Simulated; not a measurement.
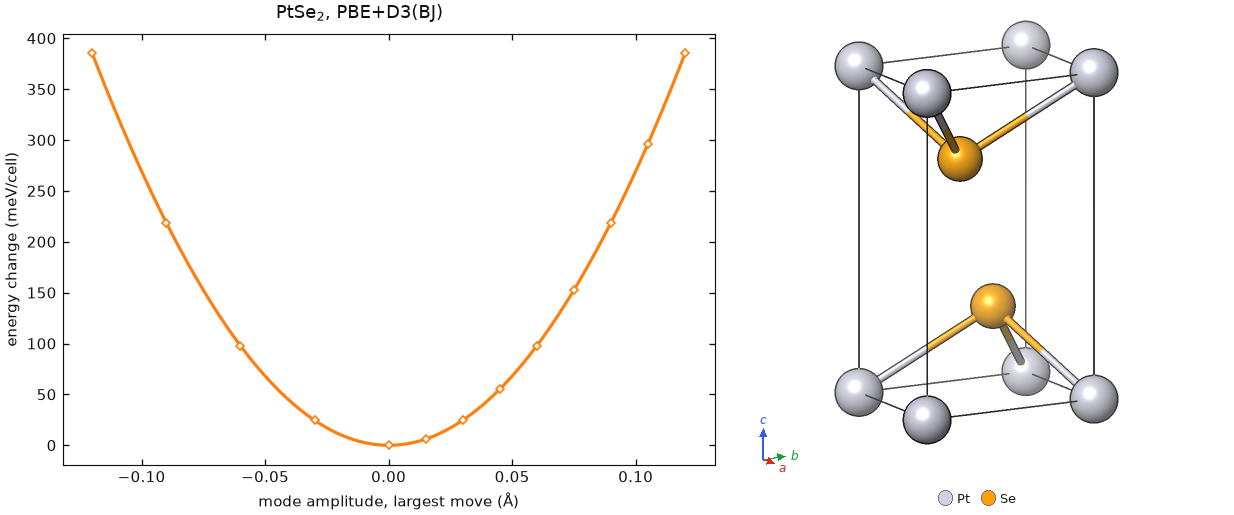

The plot gives the computed energy change against mode amplitude for PtSe₂, space group P-3m1 (No. 164). The cell is drawn beside the plot.

Structure:
```xyz
3
Lattice="3.7240 0.0000 0.0000 -1.8620 3.2251 0.0000 0.0000 0.0000 5.0620" Properties=species:S:1:pos:R:3 pbc="T T T"
Pt    0.0000    0.0000    0.0000
Se    0.0000    2.1501    1.2655
Se    1.8620    1.0750    3.7965
```

Displacement pattern for amplitude 1 (x, y, z for each atom, in the order of the cell):
| atom | x | y | z |
| --- | --- | --- | --- |
| Pt1 | 0.00 | 0.00 | 0.81 |
| Se2 | 0.00 | 0.00 | −1.00 |
| Se3 | 0.00 | 0.00 | −1.00 |

How it was computed, with an electronic-structure code: a normal mode of the cell frozen into a crystal at growing amplitude, by plane-wave density functional theory with PAW datasets, free energies less that of the undisturbed cell, pressure positive in compression; scalar-relativistic. Level: PBE with D3(BJ), no spin polarisation.

```tsv
setting	value
wave cutoff	420 eV
k mesh	12×12×10
occupations	Gaussian
smearing width	0.15 eV
k shift	(0, 0, 0) (mesh steps)
start	as given
```

The points at mode amplitude −0.09, −0.03, 0.06 and 0.12 follow from computed ones by symmetry.

From this curve and the settings, what does the calculation give for the force along the mode and pressure at the same points?

The force along the mode falls from 6.3 eV/Å at mode amplitude −0.120 Å to −6.3 eV/Å at 0.120 Å, and changes sign near 0.000 Å. The pressure goes from 5.218 GPa at mode amplitude −0.120 Å to 5.218 GPa at 0.120 Å, not monotonically, with a low of 3.472 GPa at 0.000 Å.

```json
{"mode amplitude, largest move (Å)": "-0.120", "force along the mode (eV/Å)": "6.3", "pressure (GPa)": "5.218"}
{"mode amplitude, largest move (Å)": "-0.090", "force along the mode (eV/Å)": "4.8", "pressure (GPa)": "4.458"}
{"mode amplitude, largest move (Å)": "-0.060", "force along the mode (eV/Å)": "3.2", "pressure (GPa)": "3.912"}
{"mode amplitude, largest move (Å)": "-0.030", "force along the mode (eV/Å)": "1.6", "pressure (GPa)": "3.582"}
{"mode amplitude, largest move (Å)": "0.000", "force along the mode (eV/Å)": "0.0", "pressure (GPa)": "3.472"}
{"mode amplitude, largest move (Å)": "0.015", "force along the mode (eV/Å)": "-0.8", "pressure (GPa)": "3.499"}
{"mode amplitude, largest move (Å)": "0.030", "force along the mode (eV/Å)": "-1.6", "pressure (GPa)": "3.582"}
{"mode amplitude, largest move (Å)": "0.045", "force along the mode (eV/Å)": "-2.4", "pressure (GPa)": "3.719"}
{"mode amplitude, largest move (Å)": "0.060", "force along the mode (eV/Å)": "-3.2", "pressure (GPa)": "3.912"}
{"mode amplitude, largest move (Å)": "0.075", "force along the mode (eV/Å)": "-4.0", "pressure (GPa)": "4.158"}
{"mode amplitude, largest move (Å)": "0.090", "force along the mode (eV/Å)": "-4.8", "pressure (GPa)": "4.458"}
{"mode amplitude, largest move (Å)": "0.105", "force along the mode (eV/Å)": "-5.6", "pressure (GPa)": "4.812"}
{"mode amplitude, largest move (Å)": "0.120", "force along the mode (eV/Å)": "-6.3", "pressure (GPa)": "5.218"}
```

Keep in mind: reference crystal is not relaxed.

Time and hardware: 8 of the runs behind this (PBE+D3(BJ) single point; inputs of 3 atoms) took 5.3 to 13 s of wall time each (median 9 s), on 2 threads of Arm Neoverse V2. Launch command: `dft run input.yaml --threads 2 --pin off --max-ram 5120MiB --backend cpu --events-out ev --progress --plain --runs-dir out`. The hosts were shared with other jobs. The program was a development build.
